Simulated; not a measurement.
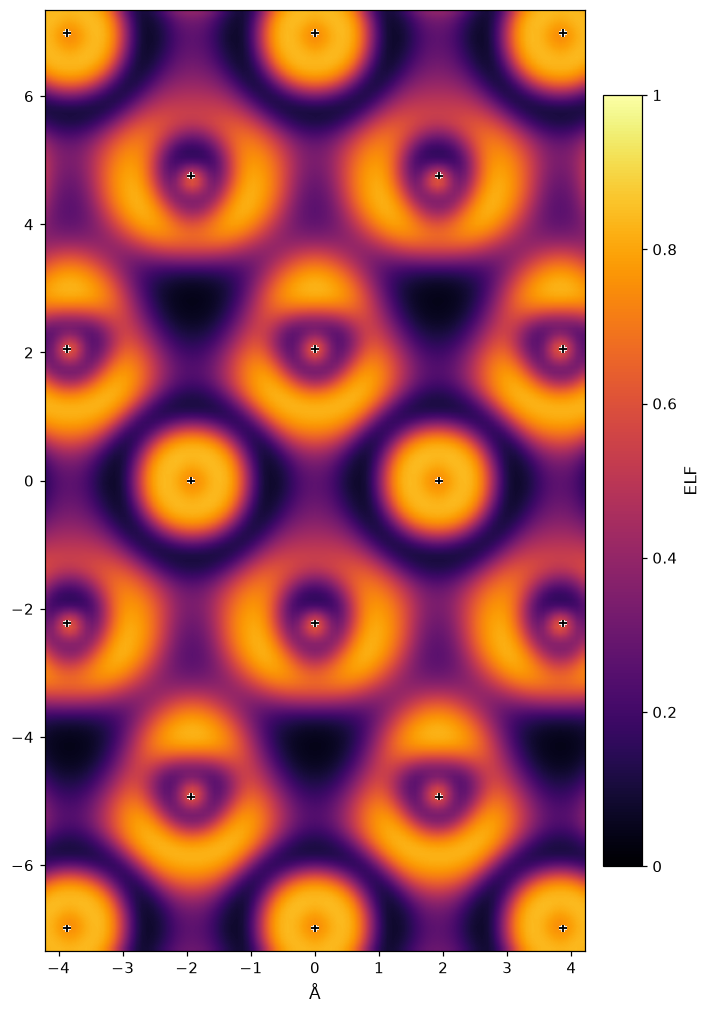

The ELF on a plane through atoms (crosses mark nuclei in the plane).

These are results of an electronic-structure code, DFT PBE, scalar-relativistic, plane waves, PAW, not measurements.

Candidates:
A. Rh, a = 3.83 Å, b = 3.83 Å, c = 3.83 Å, α = 90.00°, β = 90.00°, γ = 90.00°. Space group Fm-3m; a cell that goes back to a database of computed crystals (as listed there, or changed since), not necessarily the ambient phase; computed without spin polarisation.
B. Cr, a = 2.85 Å, b = 2.85 Å, c = 2.85 Å, α = 90.00°, β = 90.00°, γ = 90.00°. Space group Im-3m; computed without spin polarisation.
C. HfSi2, a = 3.87 Å, b = 13.98 Å, c = 3.87 Å, α = 90.00°, β = 90.00°, γ = 89.99°. Space group Cmcm; a cell that goes back to a database of computed crystals (as listed there, or changed since), not necessarily the ambient phase; computed pressure about −8 GPa in this cell.

**Which candidate gave the map?**

Candidate C: HfSi2 on the (001) plane of the conventional cell, which holds Hf and Si. Hf–Si (2.82 Å): the ELF peaks at about 0.80 in the valence shell of Si, 1.0 Å from its nucleus, and is about 0.40 at the midpoint. Hf–Si (2.95 Å): the ELF peaks at about 0.65 in the valence shell of Si, 1.0 Å from its nucleus, and is about 0.30 at the midpoint.

Time and hardware: 3 timed runs behind this (PBE cell relaxation) took 2.4 to 45 s of wall time each, on 4 to 8 threads of various AMD EPYC, Arm Neoverse and Intel Xeon processors. Launch command of the longest: `dft run input.yaml --threads 4 --pin off --max-ram 8192MiB --backend cpu --events-out ev --progress --plain --runs-dir out`. The hosts were shared with other jobs. The program was a development build.
